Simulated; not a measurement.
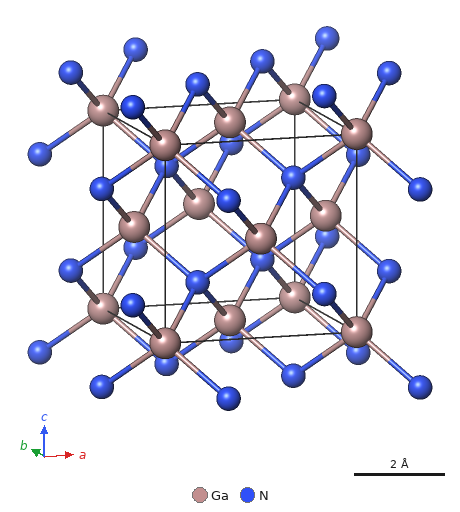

The starting point is a crystal of GaN (built on the database structure type) at its r2SCAN-relaxed geometry. Style: ball-and-stick. Shown: the conventional cell (4 times the calculation's cell), slightly off an axis. Lengths and directions refer to the drawn axes.

The calculation used an electronic-structure code, DFT, r2SCAN, plane waves, PAW. Set-up: plane-wave cutoff 500 eV; k-point mesh 10 × 10 × 10; occupations fixed; no spin polarisation.

The variant: The cell is strained by −0.9 % along a and none across it (volume −0.9 %). The atoms were relaxed with r2SCAN under that strain, and this is a single point on that geometry.

### Predict the response.

The energy changes by less than 1 meV per atom. Pressure: 0.0 GPa before, 1.7 GPa after. The principal stresses (compression positive) are 2.5 GPa along a and 1.4 GPa across it. All forces vanish by symmetry. The band gap goes from 2.17 to 2.20 eV. Some distances before and after: Ga–N 1.948 → 1.942 Å. The space group (tolerance 0.01 Å) goes from F-43m (No. 216) to I-4m2 (No. 119).

Run times: of two timed runs behind this (r2SCAN single point; inputs of 2 atoms), the shorter took 1.1 s of wall time and the longer 2 s, on 4 threads of Arm Neoverse V2. The hosts were shared with other jobs. The program was a development build.
